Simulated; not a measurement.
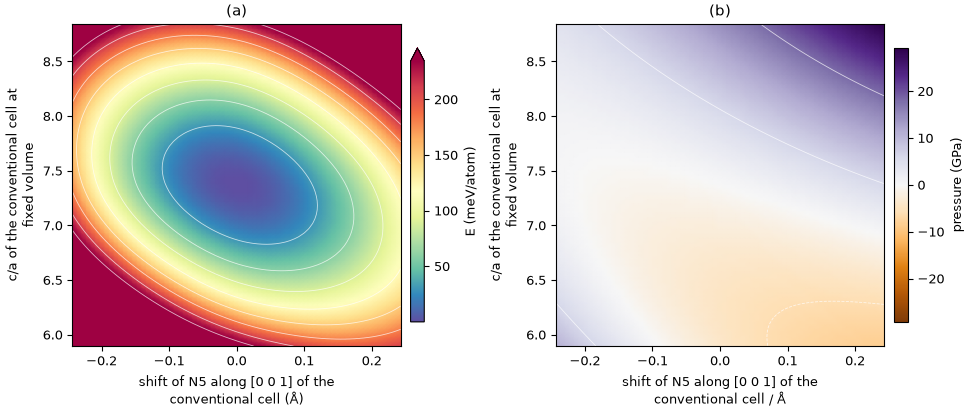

Hf₃N₄ (R-3m, No. 166; 7 atoms in the cell). 
- The energy is mapped over a free internal coordinate and the cell.
- First axis: shift of N5 along [0 0 1] of the conventional cell, Cartesian (0 0 1), its symmetry partners moved as symmetry demands (measured in the relaxed cell). Second axis: c/a of the conventional cell at fixed volume.
- Nothing is relaxed (all other coordinates fixed).
- The scan uses a 5 × 5 grid.
- Points are written as (first, second).
- Energies: meV/atom, counted from the lowest grid point.
- Level of theory: DFT PBEsol, scalar-relativistic, plane waves, PAW. Settings: cutoff 520 eV, k-mesh 9×9×9, gaussian smearing 0.05 eV, no spin polarisation.

Panel (a) is the energy and panel (b) the computed pressure on the same grid.

Drawn: a smooth colour map with a few white contour lines, one colour for all values above the top of the scale. Between grid points the surface is interpolated.

How does the pressure vary over the map, and what is it at the lowest grid point?

It runs from −8.3 GPa at (0.243 Å, 5.90) to 29.2 GPa at (0.243 Å, 8.85). At the lowest grid point, (0.000 Å, 7.37), it is 0.0 GPa.

PAW datasets: the set soft_1.

The run behind this (7 atoms in its input) took 18 min of wall time on 2 threads of Arm Neoverse N1. The command was `dft run input.yaml --threads 2 --pin off --max-ram 4096MiB --backend cpu --events-out ev --progress --plain --runs-dir out`. The host was shared, so the time is rough. The program was a development build.
